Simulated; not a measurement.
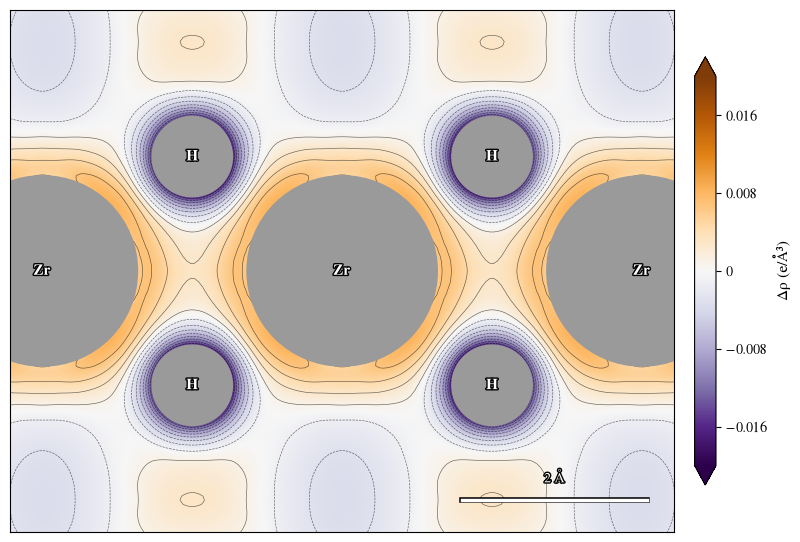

ZrH: difference of two self-consistent densities at the same geometry, ρ(LDA) − ρ(PBE), on the (010) plane of the conventional cell. Grey discs cover the cores, where the PAW densities can't be compared. Cores are masked to 1.0 Å (Zr) and 0.4 Å (H).

Space group P4_2/mmc.

Both runs: unnamed code, scalar-relativistic, plane waves and PAW, same cutoff, k-points and PAW files (made with PBE).

### What differs between the two levels of theory?

Against PBE, and outside the masked cores, the largest gain lies in the shortest H–Zr contact, between the masked cores, and the largest loss lies at the edge of the masked core of H. Bader charges are Zr +0.83 and H −0.83 e with PBE and Zr +0.79 and H −0.79 e with LDA. At this volume the pressure is 1 GPa with PBE and −5 GPa with LDA.

Timing: of two timed runs behind this (inputs of 4 atoms), the shorter needed 45 s of wall time and the longer 50 s, on one thread of Arm Neoverse N1. The hosts were shared, so the times are rough. The program was a development build.
